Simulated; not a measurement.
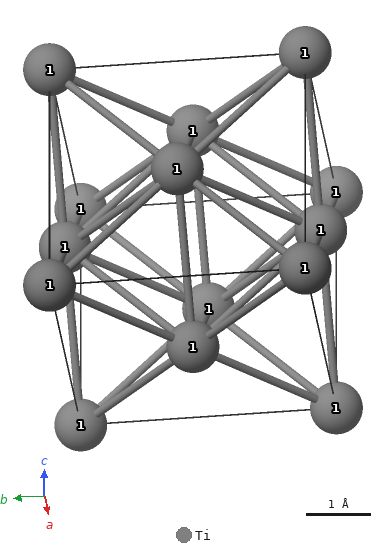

Reference structure: a symmetric starting cell of Ti. A ball-and-stick model of the conventional cell (4 times the calculation's cell), seen from a free direction. Lengths and directions refer to the drawn axes.

All numbers below come from DFT PBE, scalar-relativistic, plane waves, PAW. Settings: plane-wave cutoff 420 eV; k-point mesh 16 × 16 × 16; occupations gaussian; smearing width 0.1 eV; no spin polarisation.

Change: The cell is strained by −1.6 % along b and −0.1 % across it (volume −1.8 %), the atoms keeping their fractional coordinates. No relaxation follows. The starting cell wasn't computed here and needn't be at equilibrium, so the pressure needn't be due to the change alone.

> Predict the response.

The pressure is 6.7 GPa (not all of it need come from the change, since the unchanged cell can be under pressure at this level too). The principal stresses (compression positive) are 7.0 GPa along b and 6.6 GPa across it. All forces vanish by symmetry. Among the bonded contacts that change: Ti–Ti 2.871 → 2.846 to 2.868 Å. The space group (tolerance 0.01 Å) goes from Fm-3m (No. 225) to I4/mmm (No. 139).

The changed structure in the same view:

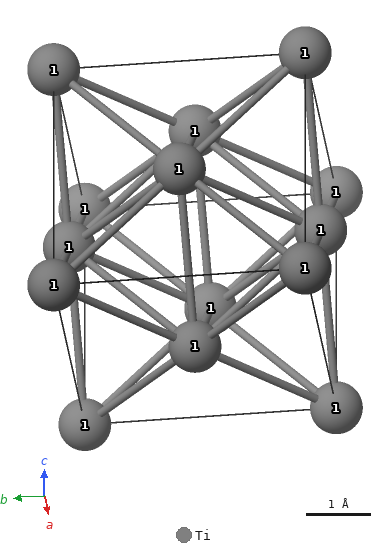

The PBE single point behind this needed 6.4 s on one thread (processor not recorded). Launch command: `dft run input.yaml --threads 1 --pin off --max-ram 1331MiB --backend cpu --events-out ev --progress --plain --runs-dir out`. The program was a development build.
